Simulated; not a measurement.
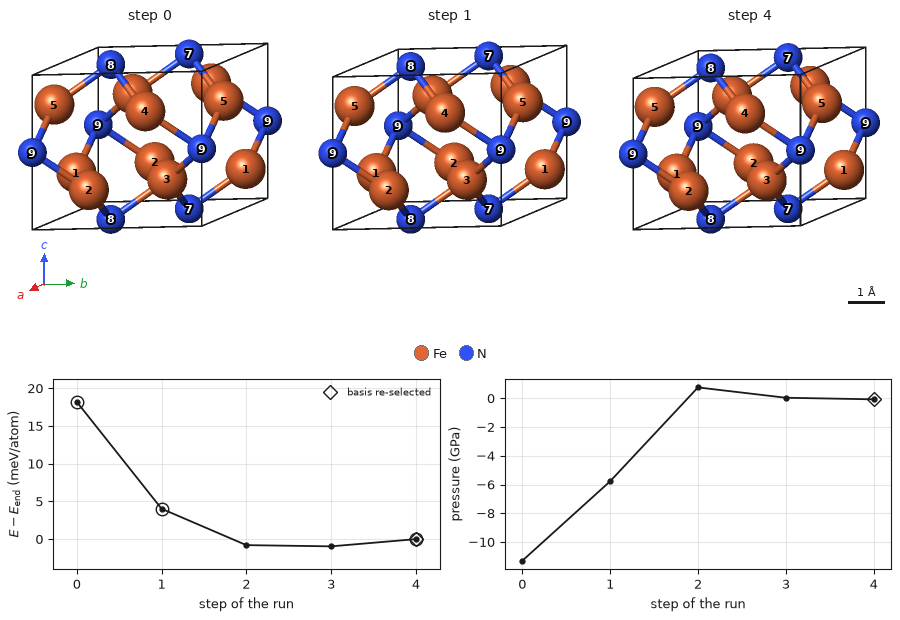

Frames of a relaxation of a crystal of Fe2N (built on the database_162 type) (coarse preliminary run), marked on the history of the run. Style: ball-and-stick. Shown: the cell of the calculation, slightly off an axis.

Case: structure reported for this formula (P-31m, No. 162).

Computed with DFT PBE, scalar-relativistic, plane waves, PAW. Settings: plane-wave cutoff 420 eV; k-point mesh 6 × 6 × 4; occupations gaussian; smearing width 0.1 eV; collinear spin; cell and atoms relaxed; force threshold 0.04 eV/Å; at most 70 steps.

### Describe the path.

After 3 accepted moves (4 points after the start) the energy has fallen by 18.2 meV per atom. Largest force component: 0.15 eV/Å at the start, 0.018 eV/Å at the end. The pressure goes from −11.30 to −0.07 GPa. At 1 point the geometry stayed and the basis and grid were re-selected for the new cell (energy shift of 1.0 meV per atom at most each time). The largest moves relative to the cell, 0.014 Å, are those of Fe atoms. N stays in place. Cell: a = b 4.793 → 4.738 Å (−1.2 %), c 4.417 → 4.314 Å (−2.3 %). Volume −4.6 %. Among the contacts that change: Fe–N 1.942 → 1.913 Å. The space group stays P-31m (No. 162). The run took 2.3 min on 1 thread of Intel(R) Xeon(R) Platinum 8259CL CPU @ 2.50GHz (Skylake/Cascade Lake) (shared host), peak memory 0.6 GiB. From step 0 to 1: volume −2.5 %, energy −14.2 meV per atom. From step 1 to 4: volume −2.1 %, energy −4.0 meV per atom.

```tsv
step	E − E(0), meV/atom	largest force component, eV/Å	pressure, GPa	volume, Å³/atom	note
0	0.00	0.1512	-11.30	9.764	
1	-14.17	0.1219	-5.78	9.522	
2	-19.00	0.0553	0.76	9.286	
3	-19.16	0.0192	0.04	9.319	
4	-18.21	0.0183	-0.07	9.319	same geometry, new basis
```
